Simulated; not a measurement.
Consider GaP.

Input

```
crystal:
  lattice:
    - [0.0, 2.94327, 2.61624]
    - [2.94327, 0.0, 2.61624]
    - [2.94327, 2.94327, 0.0]
  atoms:
    - { symbol: Ga, position: [0.0, 0.0, 0.0] }
    - { symbol: P, position: [0.75, 0.75, 0.75] }
basis:
  ecutwfc: 420
kpoints:
  mp_grid: { grid: [8, 8, 8] }
hamiltonian:
  xc: pbe
scf:
  occupations: { method: gaussian, width: 0.05 }
output:
  forces: true
  stress: true
  eigenvalues: true
  write_density: true
  write_potential: true
  elf: true
  volumetric_format: npy
```

Command:

```sh
dft run input.yaml --threads 1 --pin off --max-ram 2560MiB --backend cpu --events-out ev --progress --plain --runs-dir out
```

Below, planes, directions and counts refer to the conventional cell (a = 4.16 Å, b = 4.16 Å, c = 5.23 Å, α = 90.00°, β = 90.00°, γ = 90.00°).

Space group I-4m2; changed on purpose from its base cell (strain +0.080 along x and y, -0.040 along z, atoms carried along); computed pressure about −5 GPa in this cell.

Theory: DFT PBE, scalar-relativistic, plane waves, PAW.

> Predict the valence pseudo-density and electron localisation function between the atoms.

Ga–P (2.46 Å): ρ at the midpoint is about 0.47 e/Å³; the ELF peaks at about 0.90 in the valence shell of P, 0.9 Å from its nucleus, and is about 0.75 at the midpoint.

> Does the calculation make it a metal, or give it a gap?

It is gapped, with a Kohn–Sham gap of 0.50 eV on the k-point mesh (the band edges may lie off the mesh, which would make the gap smaller).

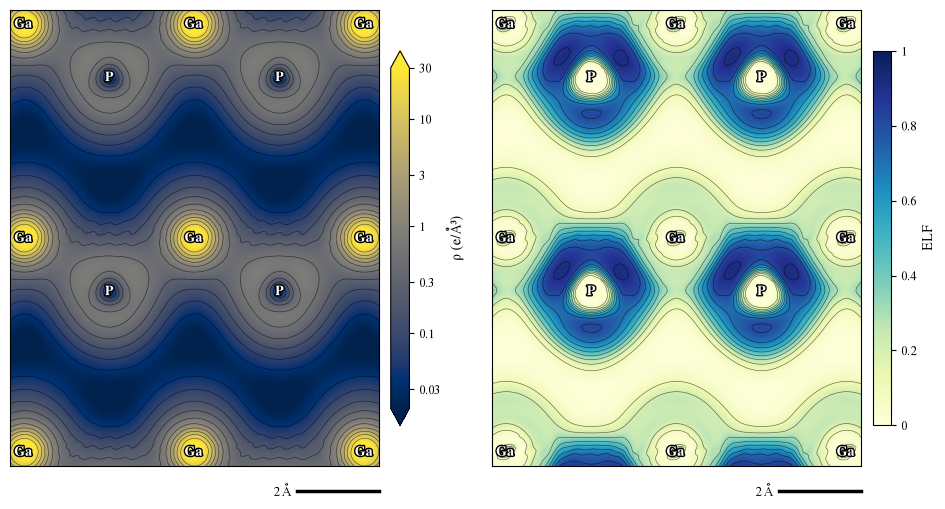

Computed valence pseudo-density and electron localisation function on the (100) plane of the conventional cell, in this order. 

Time and hardware: the PBE single point behind this (2 atoms in its input) needed 8.5 s on one thread of Intel Xeon at 2.5 GHz (Skylake/Cascade Lake), with a peak memory of 0.37 GiB. The host was shared with other jobs. The program was a development build.
